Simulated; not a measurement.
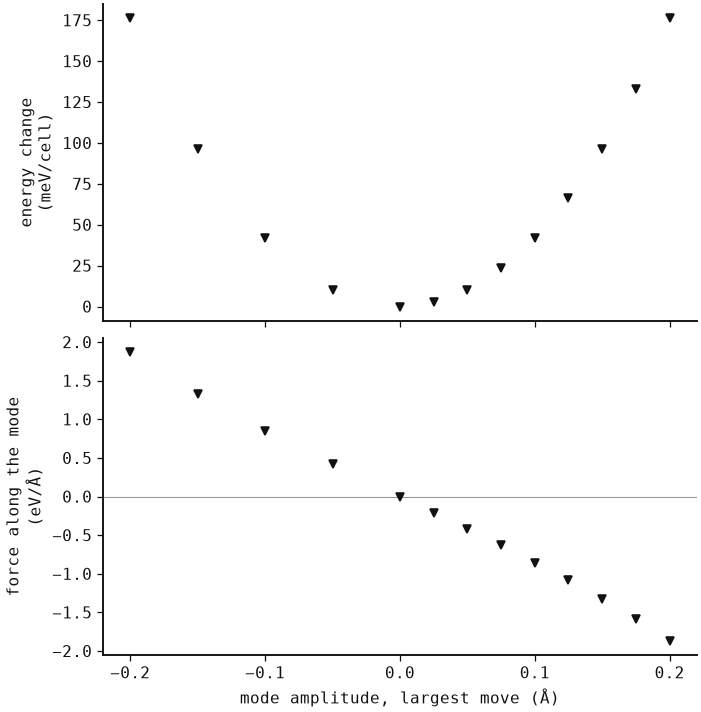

The picture above shows the energy change and force along the mode against mode amplitude for Al₂Ru, space group Fddd (No. 70).

The given structure:
```xyz
6
Lattice="0.0000 3.9876 4.3851 2.3506 0.0000 4.3851 2.3506 3.9876 0.0000" Properties=species:S:1:pos:R:3 pbc="T T T"
Al    1.1753    0.6296    2.1925
Al    1.1753    3.3580    2.1925
Al    2.3506    1.3642    4.3851
Al    2.3506    6.6111    4.3851
Ru    3.5259    5.9815    6.5776
Ru    2.3506    3.9876    4.3851
```

Displacement pattern for amplitude 1 (x, y, z for each atom, in the order of the cell):
| atom | x | y | z |
| --- | --- | --- | --- |
| Al1 | 0.58 | 0.00 | 0.81 |
| Al2 | 0.58 | 0.00 | −0.81 |
| Al3 | 0.58 | 0.00 | 0.81 |
| Al4 | 0.58 | 0.00 | −0.81 |
| Ru5 | −0.31 | 0.00 | 0.00 |
| Ru6 | −0.31 | 0.00 | 0.00 |

How it was computed, with an electronic-structure code: a normal mode of the cell frozen into a crystal at growing amplitude, by plane-wave density functional theory with PAW datasets, free energies less that of the undisturbed cell; scalar-relativistic. Level: PBEsol, no spin polarisation.

wave cutoff 420 eV; k mesh 10×10×10; occupations Gaussian; smearing width 0.03 eV; k shift (0, 0, 0) (mesh steps); start relaxed.

The points at mode amplitude −0.15, −0.05, 0.1 and 0.2 follow from computed ones by symmetry.

Does the undistorted structure sit at the bottom of the curve?

Yes: the energy rises on both sides of the starting structure, which is therefore a minimum along this path.

How does the force along the mode vary with mode amplitude?

It falls from 1.87 eV/Å at mode amplitude −0.200 Å to −1.87 eV/Å at 0.200 Å, and changes sign near 0.000 Å.

The computed values:

```json
{"mode amplitude, largest move (Å)": "-0.200", "energy change (meV/cell)": "176.2", "force along the mode (eV/Å)": "1.87"}
{"mode amplitude, largest move (Å)": "-0.150", "energy change (meV/cell)": "96.5", "force along the mode (eV/Å)": "1.33"}
{"mode amplitude, largest move (Å)": "-0.100", "energy change (meV/cell)": "42.0", "force along the mode (eV/Å)": "0.85"}
{"mode amplitude, largest move (Å)": "-0.050", "energy change (meV/cell)": "10.4", "force along the mode (eV/Å)": "0.42"}
{"mode amplitude, largest move (Å)": "0.000", "energy change (meV/cell)": "0.0", "force along the mode (eV/Å)": "0.00"}
{"mode amplitude, largest move (Å)": "0.025", "energy change (meV/cell)": "2.6", "force along the mode (eV/Å)": "-0.21"}
{"mode amplitude, largest move (Å)": "0.050", "energy change (meV/cell)": "10.4", "force along the mode (eV/Å)": "-0.42"}
{"mode amplitude, largest move (Å)": "0.075", "energy change (meV/cell)": "23.5", "force along the mode (eV/Å)": "-0.63"}
{"mode amplitude, largest move (Å)": "0.100", "energy change (meV/cell)": "42.0", "force along the mode (eV/Å)": "-0.85"}
{"mode amplitude, largest move (Å)": "0.125", "energy change (meV/cell)": "66.3", "force along the mode (eV/Å)": "-1.09"}
{"mode amplitude, largest move (Å)": "0.150", "energy change (meV/cell)": "96.5", "force along the mode (eV/Å)": "-1.33"}
{"mode amplitude, largest move (Å)": "0.175", "energy change (meV/cell)": "133.0", "force along the mode (eV/Å)": "-1.59"}
{"mode amplitude, largest move (Å)": "0.200", "energy change (meV/cell)": "176.2", "force along the mode (eV/Å)": "-1.87"}
```

Time and hardware: 9 of the runs behind this (PBEsol single point; inputs of 6 atoms) took 8.1 to 17 s of wall time each (median 8.5 s), on 1 to 2 threads of Arm Neoverse V2 or Intel Xeon 6975P-C (Granite Rapids). Launch command of the longest: `dft run input.yaml --threads 1 --pin off --max-ram 2560MiB --backend cpu --events-out ev --progress --plain --runs-dir out`. The hosts were shared with other jobs. The program was a development build.
